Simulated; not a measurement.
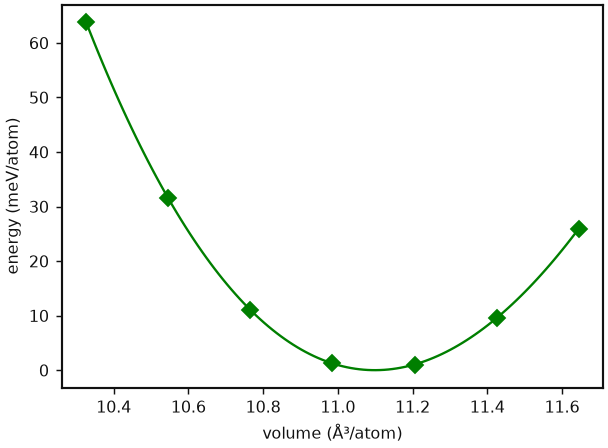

The plot gives the computed energy against volume.

Computed with an electronic-structure code: all-electron LAPW DFT, no spin polarisation; energies at scaled volumes of the given cell, shape and fractions fixed, counted from the fit's minimum, third-order Birch-Murnaghan fit. Level: r2SCAN.

For which of these solids was it computed?
A. ZrSe₂, P-3m1 (No. 164)
B. TaC, Fm-3m (No. 225)
C. SnTe, F-43m (No. 216)

Answer. B, TaC: energy from 1.04 meV/atom to 63.83 meV/atom, V0 11.1 Å³/atom, B0 336 GPa. The others give: SnTe, energy from 0.02 meV/atom to 23.79 meV/atom, V0 46.03 Å³/atom, B0 26.5 GPa; ZrSe₂, energy from 0.04 meV/atom to 43.37 meV/atom, V0 26.22 Å³/atom, B0 81 GPa.

For ZrSe₂, limits of the calculation: the atomic fractions, and in a volume scan the shape, are frozen while scaling, which makes layered, chain and framework solids too stiff.

Time and hardware: 3 timed runs behind this (r2SCAN equation of state; inputs of 2 to 3 atoms) took 1.7 to 2.5 min of wall time each, on 1 to 2 threads of Arm Neoverse V1 or Intel Xeon Platinum 8375C (Ice Lake). The hosts were shared with other jobs. The program was a development build.
